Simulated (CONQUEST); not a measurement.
Run report: TiGeSb, density-of-states run

The run: density-of-states run of TiGeSb (6 atoms in the cell). Method and program: Kohn-Sham DFT of a periodic cell, PBEsol, PseudoDojo NC PBEsol, no spin polarisation (CONQUEST 1.3).

The structure derives from an entry of the Crystallography Open Database. It belongs to a series of runs on one base structure; here: volume scaled by 1.04.

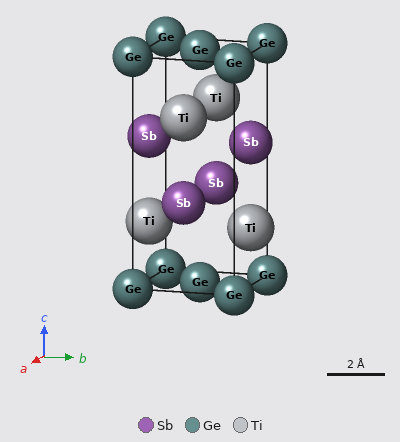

Fig. 1: The input geometry (spheres-only view of the cell of the calculation, seen slightly off an axis).

## Results in brief

| quantity | value |
| --- | --- |
| outcome | converged |
| space group (tolerance 0.01 Å) | P4/nmm (129) |
| electrons treated | 82 |
| free energy | −13023.2103 eV |
| Fermi energy of the self-consistent step | −5.665 eV |
| gap on the k-point mesh | none (metallic) |
| hardware | 1 thread of AMD EPYC (Zen 5), 16 GiB of memory available, shared host |
| wall time | 34 s |
| peak memory | 0.98 GiB |

Points of doubt noted for this run: output prints bohr positions as angstrom; small atomic basis.

## Input file
```
IO.Title TiGeSb
IO.Coordinates coords.dat
IO.FractionalAtomicCoords F
IO.Iprint 2
IO.Iprint_init 1
General.NumberOfSpecies 3
General.PseudopotentialType hamann
General.DistanceUnits A
AtomMove.TypeOfRun static
AtomMove.FullStress T
Grid.GridCutoff 150
DM.SolutionMethod diagon
Diag.MPMesh T
Diag.GammaCentred T
Diag.MPMeshX 6
Diag.MPMeshY 6
Diag.MPMeshZ 3
Diag.kT 0.00099223
minE.SCTolerance 1e-6
SC.MaxIters 100
IO.AtomChargeOutput T
IO.writeDOS T
IO.write_proj_DOS T
IO.DumpChargeDensity T
IO.DumpTotPot T
%block ChemicalSpeciesLabel
1 121.750 Sb
2 72.610 Ge
3 47.880 Ti
%endblock
```

Launched with:
```bash
Conquest, then PostProcessCQ with the Process lines added to Conquest_input
```

## What the program printed
```
Simulation cell dimensions:     3.7509 A  x     3.7509 A  x     8.3218 A

      Atomic coordinates (A )
         Atom         X         Y         Z  Species
            1    3.5441    0.0000    9.6802        1
            2    0.0000    3.5441    6.0457        1
            3    3.5441    3.5441    0.0000        2
            4    0.0000    0.0000    0.0000        2
            5    3.5441    0.0000    3.9118        3
            6    0.0000    3.5441   11.8141        3

         Monkhorst-Pack mesh:   6 x   6 x   3 gamma-centred
        This calculation includes non-local pseudopotentials,
         with a maximum core radius of      8.22691935

    Job title: TiGeSb
    Job to be run: static calculation

    Ground state search:
      Support functions represented with PAO basis
      1:1 PAO to SF mapping
      Non-spin-polarised electrons
      Solving for the K matrix using diagonalisation
      Using Fermi-Dirac smearing

    Integration grid size:     40 x   40 x   96

    Integration grid spacing:  0.094 A  x 0.094 A  x 0.087 A

    Number of species:  3
    --------------------------------------------------------
    |   #  mass (au)  Charge (e)  SF Rad (A )  NSF  Label  |
    --------------------------------------------------------
    |   1    121.750      15.000        4.032   14  Sb     |
    |   2     72.610      14.000        3.938   14  Ge     |
    |   3     47.880      12.000        4.501   13  Ti     |
    --------------------------------------------------------
          SCF tolerance:                 0.00000100
          SCF iterations:               100

    LibXC version:  6. 2. 2
    Using the GGA functional Perdew, Burke & Ernzerhof SOL
    Using the GGA functional Perdew, Burke & Ernzerhof SOL

           radial cut-off to be used is taken to be max PAO cut-off radius for this species:    7.435009

           greatest ang. mom. for making density from PAOs:  2

           radial cut-off to be used is taken to be max PAO cut-off radius for this species:    7.094792

           greatest ang. mom. for making density from PAOs:  2

           radial cut-off to be used is taken to be max PAO cut-off radius for this species:    8.226919

           greatest ang. mom. for making density from PAOs:  2
    Minimum blocs/proc is     2400. Maximum blocs/proc is     2400
    set_atom_dens: In set_atomic_density, electrons :      82.000000000000
 matrix_size & matrix_size_padH =           82          82

    Screened ion int: energy:    -368.144484995792 Ha

    new_SC_potl: Starting.  Tolerance:  0.10000E-05

    PulayMixSC: Starting Pulay mixing, A_up =  0.500 A_dn =  0.500
    PulayMixSC: Spin non-polarised calculation.
          Harris-Foulkes Energy            :      -478.612634925077828 Ha
          GroundState Energy (E-(1/2)TS)   :      -478.612703018226227 Ha
          Free Energy (E-TS)               :      -478.612771111374570 Ha
          DFT Total Energy                 :      -478.573109063434231 Ha
          Total number of electrons        :        82.000000000005130
    PulayMixSC: Pulay iteration     1 residual:              0.10376E-02
          Harris-Foulkes Energy            :      -478.607352475807431 Ha
          GroundState Energy (E-(1/2)TS)   :      -478.607423785061599 Ha
          Free Energy (E-TS)               :      -478.607495094315766 Ha
          DFT Total Energy                 :      -478.534966156243115 Ha
          Total number of electrons        :        82.000039453790606
    PulayMixSC: Pulay iteration     2 residual:              0.10440E-02
          Harris-Foulkes Energy            :      -478.597568209153565 Ha
          GroundState Energy (E-(1/2)TS)   :      -478.597622193336235 Ha
          Free Energy (E-TS)               :      -478.597676177518849 Ha
          DFT Total Energy                 :      -478.579320614301650 Ha
          Total number of electrons        :        82.000047971342468
    PulayMixSC: Pulay iteration     3 residual:              0.48523E-03
          Harris-Foulkes Energy            :      -478.594243858015716 Ha
          GroundState Energy (E-(1/2)TS)   :      -478.594306270372954 Ha
          Free Energy (E-TS)               :      -478.594368682730192 Ha
          DFT Total Energy                 :      -478.592801307125853 Ha
          Total number of electrons        :        82.000069457720031
    PulayMixSC: Pulay iteration     4 residual:              0.11373E-03
          Harris-Foulkes Energy            :      -478.594756425814353 Ha
          GroundState Energy (E-(1/2)TS)   :      -478.594801672390815 Ha
          Free Energy (E-TS)               :      -478.594846918967278 Ha
          DFT Total Energy                 :      -478.590289582559308 Ha
          Total number of electrons        :        82.000072533761838
    PulayMixSC: Pulay iteration     5 residual:              0.11532E-03
          Harris-Foulkes Energy            :      -478.594049694961029 Ha
          GroundState Energy (E-(1/2)TS)   :      -478.594101069084900 Ha
          Free Energy (E-TS)               :      -478.594152443208770 Ha
          DFT Total Energy                 :      -478.594040665704654 Ha
          Total number of electrons        :        82.000075696757207
    PulayMixSC: Pulay iteration     6 residual:              0.11529E-04
          Harris-Foulkes Energy            :      -478.594049003376995 Ha
          GroundState Energy (E-(1/2)TS)   :      -478.594099753716591 Ha
          Free Energy (E-TS)               :      -478.594150504056188 Ha
          DFT Total Energy                 :      -478.594048762781199 Ha
          Total number of electrons        :        82.000076684278355
    PulayMixSC: Pulay iteration     7 residual:              0.14652E-05
          Harris-Foulkes Energy            :      -478.594049569907952 Ha
          GroundState Energy (E-(1/2)TS)   :      -478.594100210204601 Ha
          Free Energy (E-TS)               :      -478.594150850501308 Ha
          DFT Total Energy                 :      -478.594049563799786 Ha
          Total number of electrons        :        82.000075286868181
    PulayMixSC: Pulay iteration     8 residual:              0.30336E-06
    PulayMixSC: Reached SCF tolerance of  0.30336E-06 after      8 iterations
      | Number of electrons      =        82.000075
      |* band energy as 2Tr[K.H] =       -83.065559840724390 Ha
      |  screened ion-ion energy =      -368.144484995792368 Ha
      |  Ha correction           =         2.017560552796533 Ha
      |  XC correction           =       -29.401572056691215 Ha
      | GS Energy as E-(1/2)TS   =      -478.594100210204601 Ha
      | Free Energy as E-TS      =      -478.594150850501308 Ha
      |* Harris-Foulkes energy   =      -478.594049569907952 Ha
      |* DFT total energy        =      -478.594049563799786 Ha
      |  estimated accuracy      =        -0.000000006108166 Ha
    get_E_and_F: Change in energy during last step of electronic optimisation: -0.56653E-06

    BIBLIOGRAPHY: Please consider citing the following references in the conquest.bib file

    CONQUEST:         Bowler2002pt, Miyazaki2004, Nakata2020
    Basis:            Bowler2019
    DM:               Bowler:2006xr
    Pseudopotentials: Hamann2013, Bowler2019
    XC references from LibXC:
```

## File coords.dat
```
    3.7509187450     0.0000000000     0.0000000000
    0.0000000000     3.7509187450     0.0000000000
    0.0000000000     0.0000000000     8.3217873950
6
  1.8754593725   0.0000000000   5.1225594489 1 T T T
  0.0000000000   1.8754593725   3.1992279461 1 T T T
  1.8754593725   1.8754593725   0.0000000000 2 T T T
  0.0000000000   0.0000000000   0.0000000000 2 T T T
  1.8754593725   0.0000000000   2.0700446145 3 T T T
  0.0000000000   1.8754593725   6.2517427805 3 T T T
```

## File PostProcessCQ.log
```
CONQUEST charge density conversion and STM image simulation

D. R. Bowler (UCL) and A. Nakata (NIMS)

  Creating projected density of states (pDOS); also generating DOS

  Calculating density of states (DOS)
    Reading k-points from eigenvalues file, not setting from input file
    Fermi level:     -0.20819 Ha   (=    -5.665 eV)
  Reading bands between   -0.100E+13Ha and    0.100E+13Ha
  Bands     1 to    82 were written out by CONQUEST
  DOS lower limit set by user:     -0.65820 Ha
  DOS upper limit set by user:      0.14180 Ha
  Sigma set by user:     0.005000 Ha
  Dividing DOS into   501 bins of width     0.001680 Ha
 iDOS_low is    28.000000019598868
  DOS between      -0.678 Ha and Ef integrates to       26.000 electrons
  DOS between      -0.678 Ha and       0.162 Ha integrates to       61.985 electrons

  Calculating projected density of states (DOS)
    Resolving in l
    Producing pDOS for all atoms in cell
  Opening block file: hilbert_make_blk.dat
  Original run on        1 processors
  Results of integrating pDOS between      -0.678 and       0.162 Ha (electrons per atom).
       Atom       Total        l=0        l=1        l=2
          1       5.189      1.731      3.115      0.343
          2       5.189      1.731      3.115      0.343
          3       4.367      1.545      2.490      0.332
          4       4.367      1.545      2.490      0.332
          5       3.444      0.290      0.396      2.759
          6       3.444      0.290      0.396      2.759
  Integrated pDOS:      26.000 electrons
```

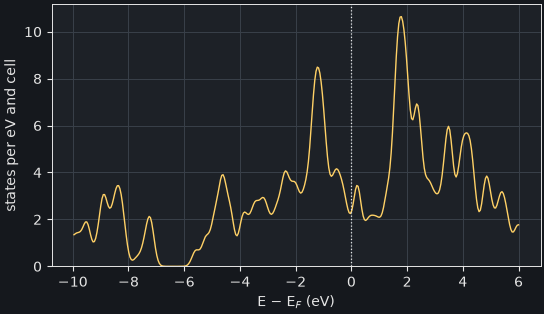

Fig. 2: Density of states from the levels on the mesh of the run, whose fine structure reflects that mesh, with energies from the Fermi level of the run. At the top of the window the curve may fall because the computed bands end.

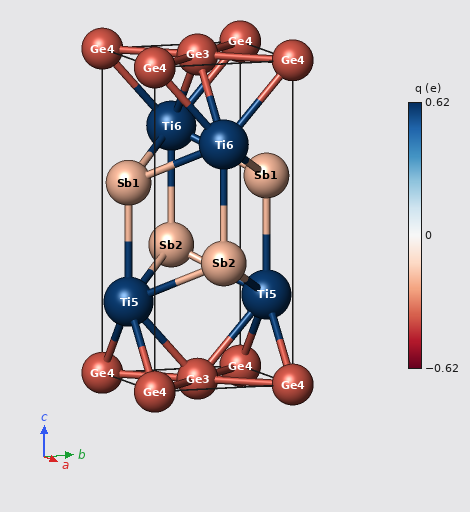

Fig. 3: Mulliken charges, as the colour of each atom (ball-and-stick view of the cell of the calculation, seen slightly off an axis; atoms are numbered from 1 in the order of the input). By element: Sb −0.20, Ge −0.39 and Ti +0.59 e.
